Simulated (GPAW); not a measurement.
System: SiGe (space group P6_3mc).

Computed with GPAW 26.7.0: PAW DFT in plane waves, on a grid or in atomic orbitals, no spin polarisation; energies at scaled volumes of the given cell, shape and fractions fixed, counted from the fit's minimum, third-order Birch-Murnaghan fit. All runs: no spin polarisation.

```json
{"setting": "occupations", "value": "Fermi–Dirac"}
{"setting": "smearing width", "value": "0.05 eV"}
{"setting": "wave cutoff", "value": "600 eV"}
```

Settings that differ: PBEsol: k mesh 8×8×4, potentials PAW-data-sets-made-by gpaw-setup-for-the-functional; LDA: k mesh 6×6×4, potentials GPAW-PAW-data-sets-(gpaw-data-1.2.1).

What does the calculation give for the pressure against volume, with one curve for each functional? The cases: PBEsol; LDA.

The fitted equilibrium volumes, smallest first, are LDA 20.916, PBEsol 21.393 Å³/atom. The fitted bulk moduli, smallest first, are PBEsol 82, LDA 86 GPa. For PBEsol, the pressure falls from 6.34 GPa at volume 20.01 Å³/atom to −3.89 GPa at 22.57 Å³/atom, and changes sign near 21.39 Å³/atom. For LDA, the pressure falls from 4.17 GPa at volume 20.01 Å³/atom to −5.50 GPa at 22.57 Å³/atom, and changes sign near 20.91 Å³/atom.

PBEsol:
```tsv
volume (Å³/atom)	pressure (GPa)
20.01	6.34
20.44	4.13
20.87	2.15
21.29	0.38
21.72	-1.21
22.14	-2.63
22.57	-3.89
```

LDA:
```tsv
volume (Å³/atom)	pressure (GPa)
20.01	4.17
20.44	2.07
20.87	0.19
21.29	-1.48
21.72	-2.98
22.14	-4.31
22.57	-5.50
```

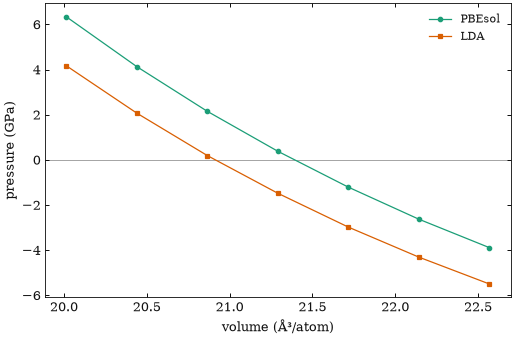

Limits of the calculation: the atomic fractions, and in a volume scan the shape, are frozen while scaling, which makes layered, chain and framework solids too stiff.

Wall time of the runs with 4 atoms in the input: LDA equation of state, 2 min; PBEsol equation of state, 3 min. They ran on one thread of Arm Neoverse V2. This isn't a like-for-like benchmark. The hosts were shared, so the times are rough.
